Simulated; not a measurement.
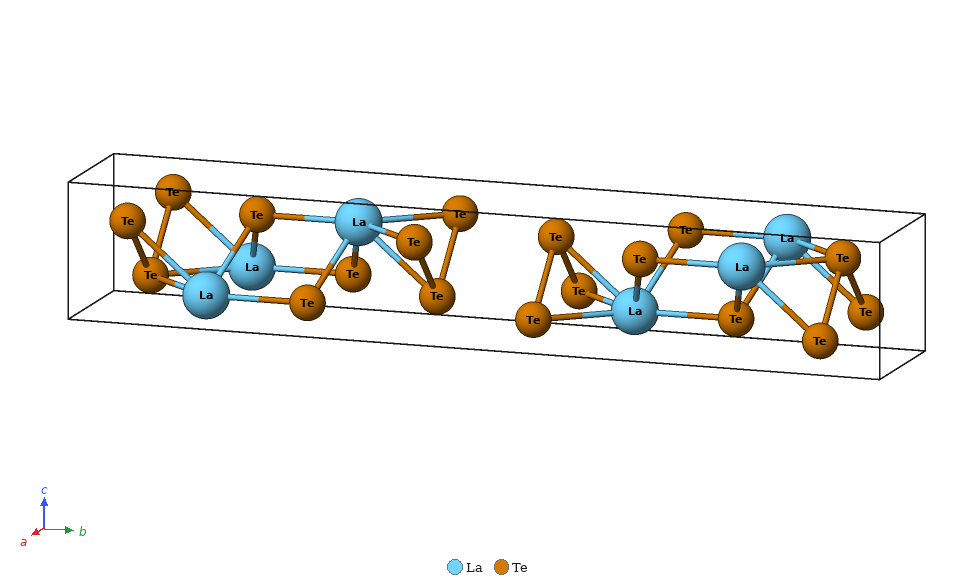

We look at a ball-and-stick model of the crystal slightly off an axis. The conventional unit cell is outlined; an atom on or near a face, edge or corner is repeated at each equivalent position. Cell: a = 4.43 Å, b = 27.10 Å, c = 4.43 Å, α = 90.00°, β = 90.00°, γ = 90.00°.

Its origin is a structure listed in the Materials Project. Earlier steps of the study may have refined or changed the cell and positions. An electronic-structure calculation with the program was run on it.

**Summary of the structure:**

The structure is one of LaTe₃. The symmetry is that of Cmcm (No. 63), on a base-centred orthorhombic lattice. In the cell are 4 La, 12 Te, which makes 4 formula units. About every La there are nine Te at about 3.3 to 3.4 Å. Te takes three kinds of site: 4c with four Te and two La (about 3.1 Å to Te, 3.4 Å to La); 4c with four Te and two La (about 3.1 Å to Te, 3.4 Å to La); 4c with five La at about 3.3 to 3.4 Å. The bonds build LaTe3 layers parallel to (010).

Setup: unnamed code, DFT r2SCAN, scalar-relativistic, plane waves, PAW; 500 eV cutoff, k-points about 0.24 Å⁻¹ apart, Gaussian smearing of 0.05 eV, no spin polarisation.

**What is the electronic character?**

A metal: bands cross the Fermi level.

**What net charge does each kind of atom have (Bader)?**

La +1.68 e; Te -1.12 to -0.28 e.

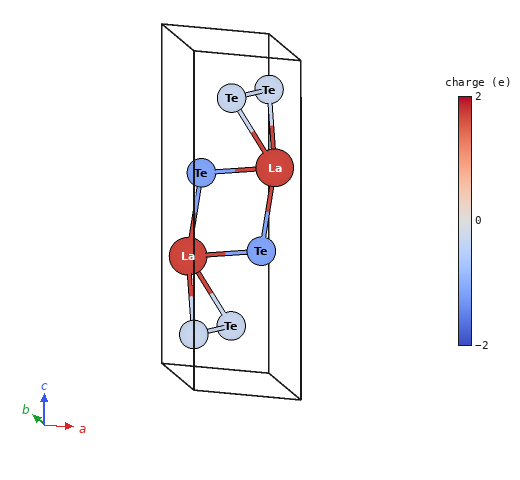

The atoms coloured by those charges. The run's cell of 8 atoms is drawn in a reduced setting, so axes and origin can differ from the first picture.

**Is the structure relaxed at this level of theory?**

Yes. All forces vanish to within 0.01 eV/Å. The pressure is 0.0 GPa, close to zero.

A run of the r2SCAN single point behind this (8 atoms in its input) took 3.3 min on 4 threads of Arm Neoverse V1, with a peak memory of 3.2 GiB. The command was `dft run input.yaml --threads 4 --pin off --max-ram 8192MiB --backend cpu --events-out ev --progress --plain --runs-dir out`. The host was shared, and the program was a development build.
